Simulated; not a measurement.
CO₂

```
O C
1.0
     4.36357    0.00000    0.00000
     0.00000    4.36357    0.00000
     0.00000    0.00000    4.64573
O C
4 2
Direct
  0.81197 0.81197 0.00000
  0.18803 0.18803 0.00000
  0.68803 0.31197 0.50000
  0.31197 0.68803 0.50000
  0.00000 0.00000 0.00000
  0.50000 0.50000 0.50000
```

Space group P4₂/mnm; a cell that goes back to a database of computed crystals (as listed there, or changed since), not necessarily the ambient phase.

Level of theory: Kohn-Sham DFT of a periodic cell, r2SCAN, built-in PAW.

In a PAW calculation such maps are meaningful between the atoms, not at the nuclei.

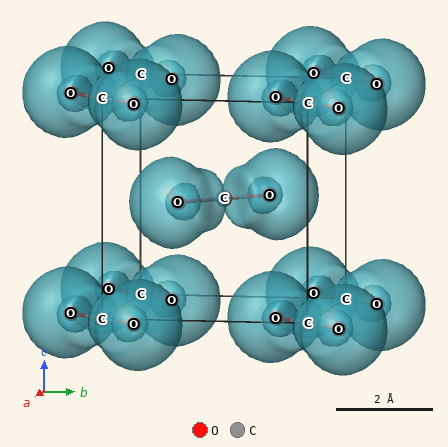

Figure 1. Isosurface of the electron localisation function at 0.7 (cyan), seen slightly off an axis. Only the valence region is drawn (cores and ρ < 0.01 e/Å³ removed). Sticks mark near contacts.

Where are the electrons localised?

At this value the surface marks out four regions on O in which the atom's valence shell and bonds are merged, counted in one cell of 6 atoms. Regions shared between cells count once. Profiles from the grid: C–O (1.16 Å): the ELF peaks at about 0.80 between the atoms (inside overlapping PAW spheres, so only a guide); a short, multiple covalent bond.

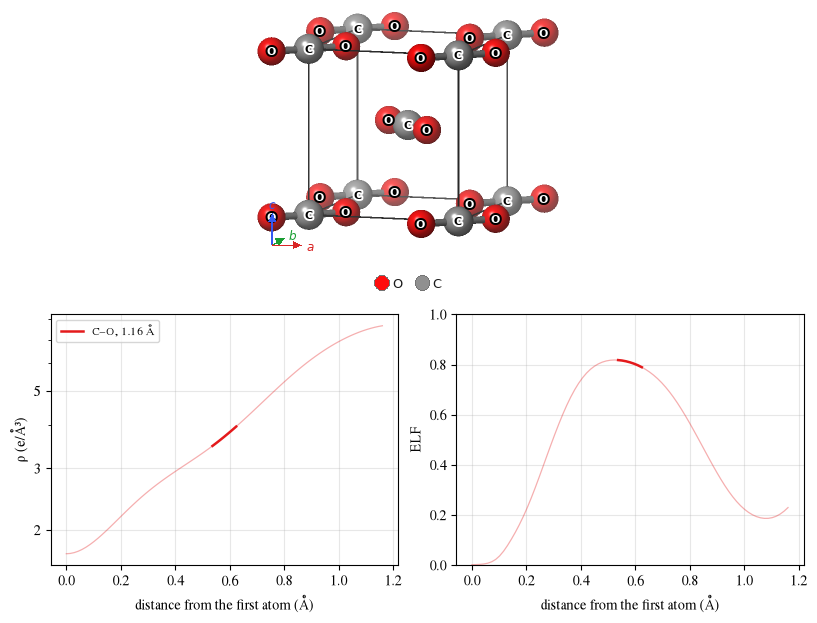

Figure 2. Valence pseudo-density and ELF along straight lines between neighbouring atoms. Thin, pale parts lie inside the atomic spheres. The structure is drawn too.

What kind of bonding do the profiles show?

C–O (1.16 Å): ρ is about 3.7 e/Å³ halfway; the ELF peaks at about 0.80 between the atoms (inside overlapping PAW spheres, so only a guide) (a multiple bond).

Does the calculation give a band gap?

It is gapped, with a Kohn–Sham gap of 7.3 eV on the k-point mesh, an upper bound to the gap of this method.

Cost: the r2SCAN cell relaxation behind this (6 atoms in its input) took 32 s of wall time on 2 threads of Arm Neoverse V2, with a peak memory of 0.55 GiB. Command: `dft run input.yaml --threads 2 --pin off --max-ram 5632MiB --backend cpu --events-out ev --progress --plain --runs-dir out`. The host was shared, and the program was a development build.
